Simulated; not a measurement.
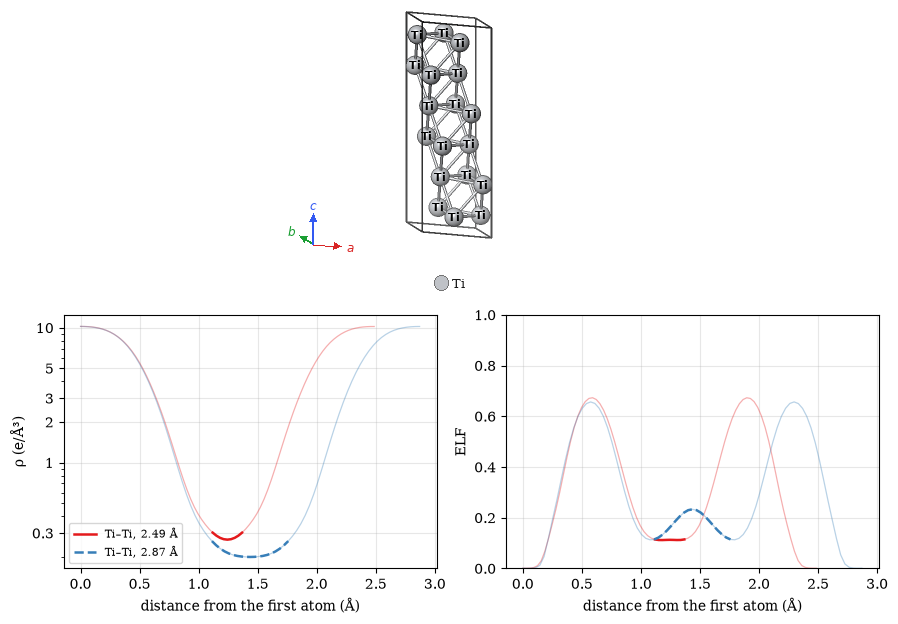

*Ti. Valence charge density (pseudo) and ELF along straight lines between neighbouring atoms. Thin, pale parts lie inside the atomic spheres. The structure is drawn too.*

Space group C2/m; not relaxed (largest force 0.7 eV/Å); computed pressure about 4 GPa in this cell; computed without spin polarisation.

All numbers below come from an electronic-structure code, DFT r2SCAN, scalar-relativistic, plane waves, PAW.

The density is the valence pseudo-density of a PAW calculation; it isn't the true density close to the nuclei.

Question: What can be read from the curves?

Answer: Ti–Ti (2.49 Å): ρ at the midpoint is about 0.27 e/Å³; the ELF is about 0.10 at the midpoint; no shared electron pair shows on this line.
Ti–Ti (2.87 Å): ρ at the midpoint is about 0.2 e/Å³; the ELF is about 0.25 at the midpoint: no shared electron pair shows on this line.

Time and hardware: the r2SCAN single point behind this (6 atoms in its input) took 3.3 min on 2 threads of virtual AMD Turin (Zen 5), with a peak memory of 2.6 GiB. The host was shared, so the time is rough. The program was a development build.
